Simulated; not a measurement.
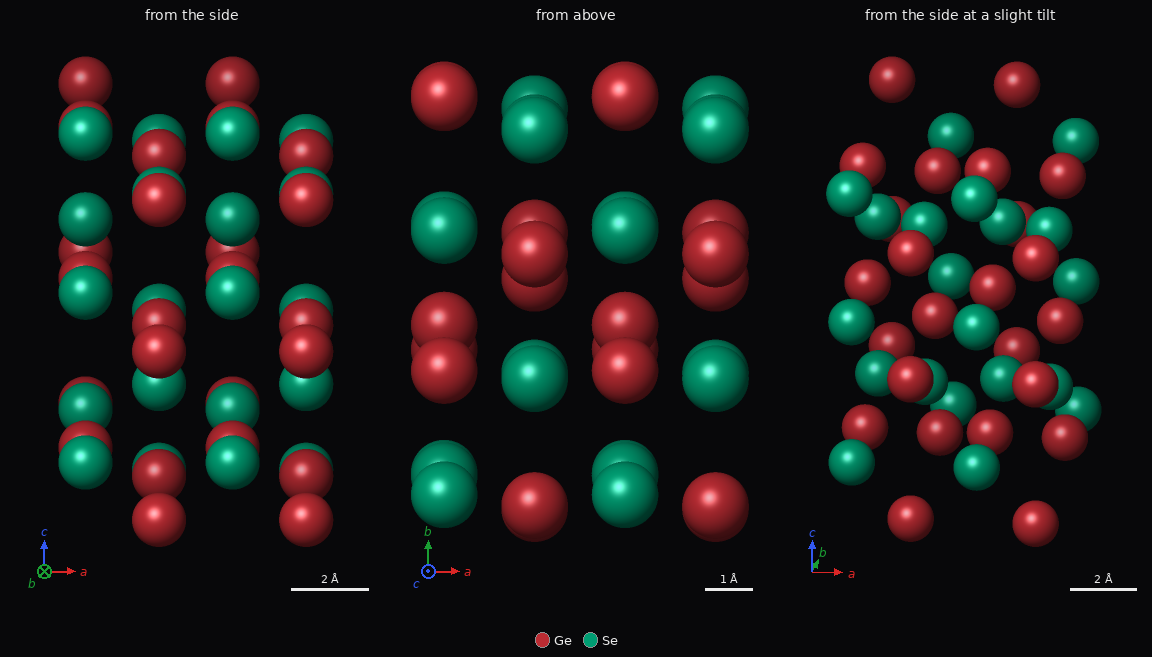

A spheres-only picture of a periodic slab, seen from the side, from above and from the side at a slight tilt. The surface normal points up in side views; the vacuum is left out. 2×1 cells are drawn in the plane, with atoms at the edges repeated.

The cell holds 12 Ge, 10 Se. The slab was cut from bulk GeSe (Pnma).

### Give the termination of both faces.

The top face ends in Ge, the bottom face in Ge. The two faces are alike.

### How thick is it?

About 11 Å from the lowest to the highest atom.

### Index the surface.

(0 0 1).

The cell started as a structure based on an entry of the Crystallography Open Database, from which, or from its relaxed cell, a slab was cut. The atoms were relaxed in a fixed cell with the program, DFT PBEsol, scalar-relativistic, plane waves, PAW.

The PBEsol relaxation behind this (22 atoms in its input) needed 31 min on 2 threads of Intel Xeon 6975P-C (Granite Rapids), with a peak memory of 3.7 GiB. The host was shared, and the program was a development build.
